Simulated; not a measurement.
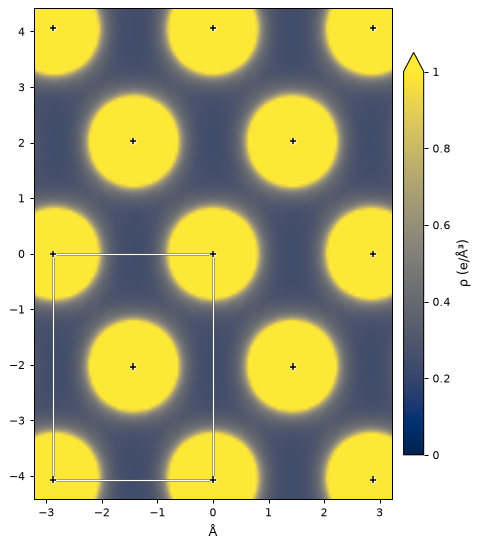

The valence pseudo-density on a plane through atoms (crosses mark nuclei in the plane).

These are results of an electronic-structure code, DFT r2SCAN, plane waves, PAW, not measurements.

Candidates:
A. Fe, a = 2.88 Å, b = 2.88 Å, c = 2.88 Å, α = 90.00°, β = 90.00°, γ = 90.00°. Space group Im-3m; spin-polarised.
B. Al, a = 2.81 Å, b = 2.81 Å, c = 4.87 Å, α = 90.00°, β = 90.00°, γ = 120.00°. Space group P6₃/mmc; a cell that goes back to a database of computed crystals (as listed there, or changed since), not necessarily the ambient phase.

Which system is this?

Candidate A: Fe on the (101) plane of the conventional cell, which holds Fe. Fe–Fe (2.49 Å): ρ is about 0.33 e/Å³ halfway.

Time and hardware: of two timed runs behind this, the shorter needed 1.3 s of wall time and the longer 22 s, on one thread of Arm Neoverse V2 or Intel Xeon 6975P-C (Granite Rapids). Shared hosts; development build.
